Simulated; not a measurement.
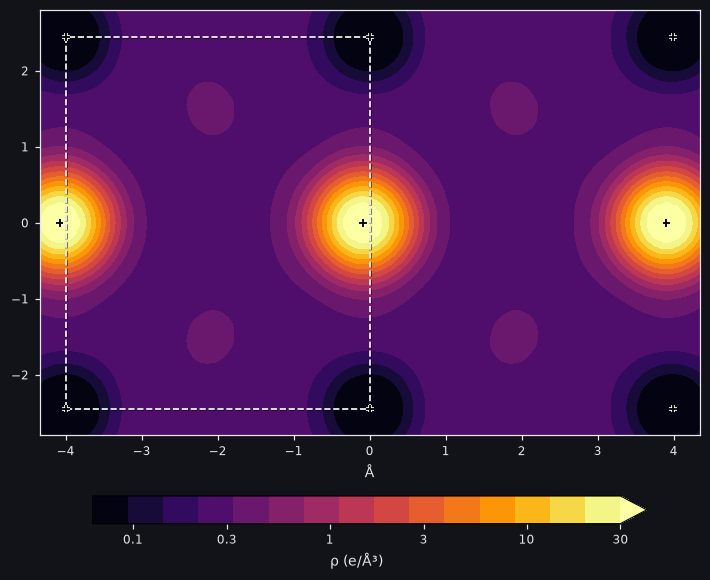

The valence pseudo-density on a plane through atoms (crosses mark nuclei in the plane).

Method: DFT PBEsol, scalar-relativistic, plane waves, PAW.

Candidates:
A. Co, a = 2.46 Å, b = 2.46 Å, c = 3.97 Å, α = 90.00°, β = 90.00°, γ = 120.00°. Space group P6₃/mmc; a cell that goes back to a database of computed crystals (as listed there, or changed since), not necessarily the ambient phase; spin-polarised.
B. AlCo, a = 2.82 Å, b = 3.99 Å, c = 3.99 Å, α = 90.00°, β = 90.00°, γ = 90.00°. Space group Amm2; a structure from a database of computed crystals, not necessarily the ambient phase; changed on purpose from its base cell (all Al atoms moved +0.087 Å, as atom 1 along Cartesian [1 -1 0]); not relaxed (largest force 0.7 eV/Å); computed without spin polarisation.

Which system is this?

Answer. Candidate B: AlCo on the (110) plane of the conventional cell, which holds Al and Co. Al–Co (2.45 Å): ρ at the midpoint is about 0.33 e/Å³.

Wall-clock times with 2 atoms in the input: PBEsol single point, 28 s on one thread of Intel Xeon 6975P-C (Granite Rapids); PBEsol cell relaxation, 4.4 min on one thread of Intel Xeon at 2.5 GHz (Skylake/Cascade Lake). Each time covers all that its run computed. The hosts were shared with other jobs. The program was a development build.
